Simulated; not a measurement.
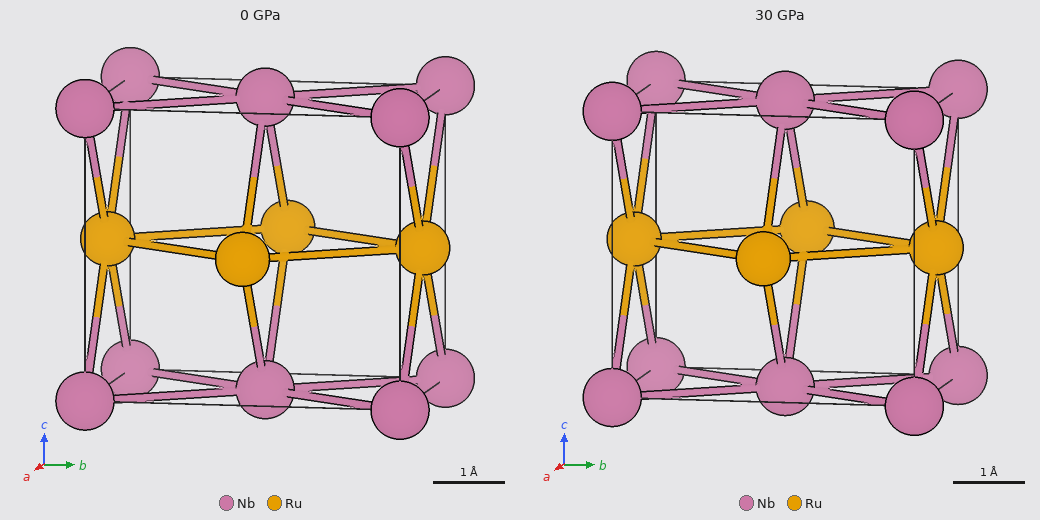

NbRu, space group Cmmm (No. 65), relaxed (cell and atoms) under a series of hydrostatic pressures; the conventional cell is drawn at the lowest and the highest, to one scale (sticks follow a distance rule). The start was a structure listed in the Materials Project. It needn't be the stable form of this composition.

Alike in all runs: unnamed code; functional PBEsol; potentials built-in PAW; cutoff 420 eV; k mesh 10 × 10 × 6 on the run's cell of 2 atoms; occupations fermi-dirac, width 0.05 eV; no spin polarisation; no spin-orbit coupling.

| pressure (GPa) | volume (Å³/atom) | a (Å) | b (Å) | c (Å) |
| --- | --- | --- | --- | --- |
| 0.0 | 15.425 | 3.228 | 4.560 | 4.192 |
| 2.0 | 15.301 | 3.218 | 4.544 | 4.185 |
| 5.0 | ? | ? | ? | ? |
| 10.0 | 14.852 | 3.184 | 4.484 | 4.160 |
| 20.0 | 14.376 | 3.147 | 4.424 | 4.130 |
| 30.0 | 13.968 | 3.116 | 4.373 | 4.101 |

**What equation of state do the given rows imply, and what volume does it predict for the missing row?**

The fit gives V0 = 15.43 Å³/atom, B0 = 243 GPa and B0′ = 4.4, which puts the volume at 5.0 GPa at 15.12 Å³/atom. The run gave volume 15.124 Å³/atom; a 3.205 Å; b 4.520 Å; c 4.176 Å.

**Which axis yields most up to 30 GPa?**

The b axis: a −3.5 %, b −4.1 %, c −2.2 %, against −9.4 % in volume.

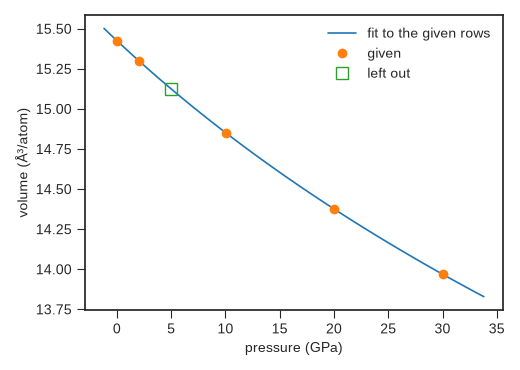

Volume against pressure, with the fit. The structure was kept in its own symmetry, so a change to another phase within this range wouldn't be seen.

Caveat: the plane-wave basis is chosen anew once the cell has moved, so the energies of steps on either side of that aren't comparable.

Timing: 6 timed runs behind this (PBEsol cell relaxation; inputs of 2 atoms) needed 39 to 50 s of wall time each (median 43 s), on 2 threads of Intel Xeon at 2.5 GHz (Skylake/Cascade Lake). Launch command: `dft run input.yaml --threads 2 --pin off --max-ram 5632MiB --backend cpu --events-out ev --progress --plain --runs-dir out`. The hosts were shared with other jobs. The program was a development build.
